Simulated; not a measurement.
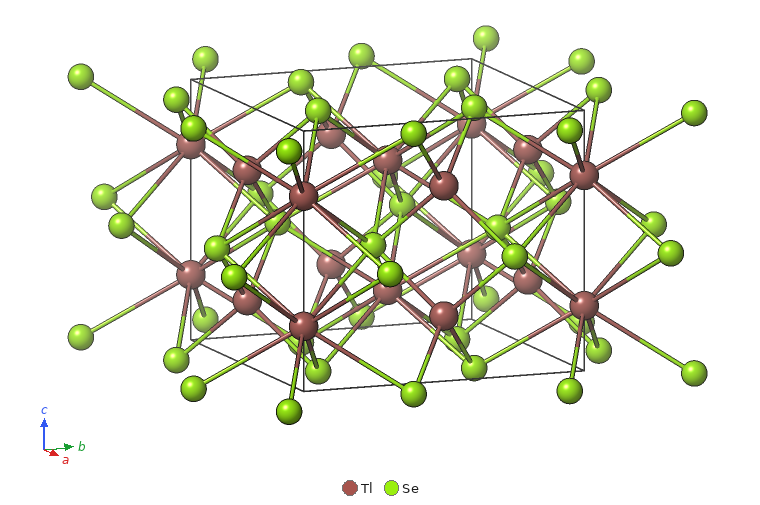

Crystal structure, ball-and-stick style, seen slightly off an axis. The wireframe shows the conventional unit cell. Some neighbours outside the box are added. Cell: a = 8.022 Å, b = 8.022 Å, c = 7.028 Å, α = 90.00°, β = 90.00°, γ = 90.00°.

Describe the crystal.

Composition: TlSe. It is body-centred tetragonal, space group I4/mcm (No. 140). With Z = 8, the cell contains 8 Tl, 8 Se. Coordination numbers (contacts within bonding distance): Tl 4 to 8 (mean 6.0) and Se 6.

The structure was taken from a structure listed in the Materials Project. A relaxation with the program, DFT, r2SCAN+rVV10, plane waves, PAW gave the geometry drawn.

Timing: the r2SCAN+rVV10 relaxation behind this (8 atoms in its input) needed 64 s on 2 threads of AMD EPYC 7R13 (Zen 3), with a peak memory of 1.8 GiB. The host was shared, and the program was a development build.
